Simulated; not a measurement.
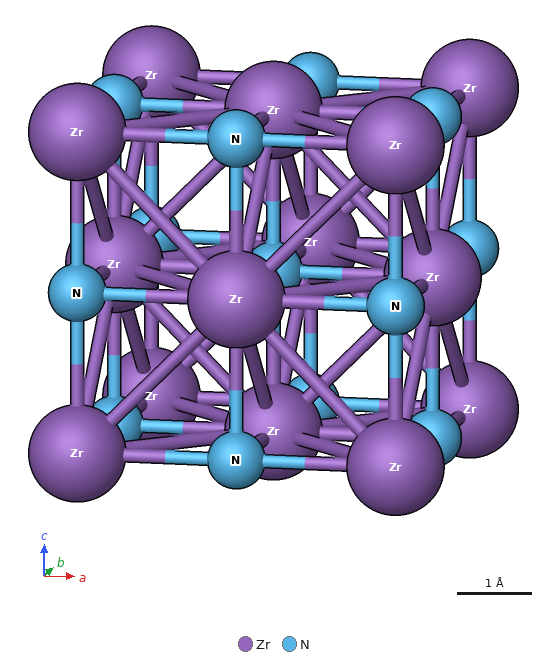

Lattice vibrations of a crystal of ZrN relaxed at 12 GPa, at the zone centre. A ball-and-stick model of the conventional cell (4 times the calculation's cell), seen slightly off an axis. Lengths and directions refer to the drawn axes.

The calculation used DFT LDA, scalar-relativistic, plane waves, PAW. Settings: plane-wave cutoff 420 eV; k-point mesh 16 × 16 × 16; occupations fermi dirac; smearing width 0.15 eV; target pressure 12 GPa; no spin polarisation.

The frequencies depend somewhat on the k-mesh and the smearing.

Which optical modes does it have, at what frequencies, and is it stable there?

The calculation's cell holds 2 atoms, so there are 3 optical modes, in 1 level. The optical modes span T₁u. No level is unstable.

```
level  symmetry  frequency (cm⁻¹)         activity
    1       T₁u               550  infrared-active
```

In this calculation the crystal has no gap, so free carriers would screen its infrared response.

The displacement patterns (one member of each degenerate set):

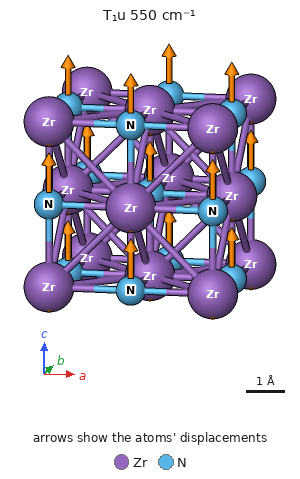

The LDA phonon run behind this took 14 s on one thread of Intel Xeon 6975P-C (Granite Rapids), with a peak memory of 0.66 GiB. The command was `dft run input.yaml --threads 1 --pin off --max-ram 3072MiB --backend cpu --events-out ev --progress --plain --runs-dir out`. The host was shared, and the program was a development build.
